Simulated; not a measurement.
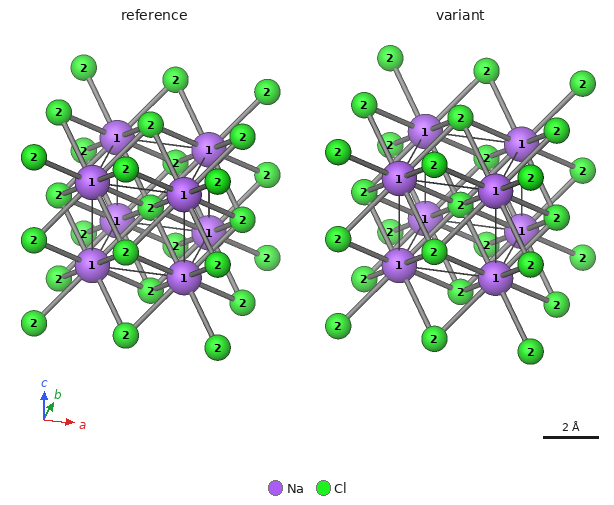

Left: a symmetric starting cell of NaCl. Right: the same structure after one change, at the same scale. The picture is a ball-and-stick view of the cell of the calculation, seen from a free direction.

The calculation used DFT PBE, scalar-relativistic, plane waves, PAW. (plane-wave cutoff 420 eV; k-point mesh 6 × 6 × 6; occupations gaussian; smearing width 0.02 eV; no spin polarisation)

> What was changed?

All lengths are scaled by +4.8 % (volume +15.1 %), the atoms keeping their fractional coordinates. No relaxation follows. The starting cell wasn't computed here and needn't be at equilibrium, so the pressure needn't be due to the change alone.

> And its effect?

The pressure is −2.6 GPa (not all of it need come from the change, since the unchanged cell can be under pressure at this level too). All forces vanish by symmetry. Some distances before and after: Cl–Na 3.033 → 3.178 Å. The space group stays Pm-3m (No. 221).

The PBE single point behind this (2 atoms in its input) needed 1.3 s on one thread (processor not recorded). The program was a development build.
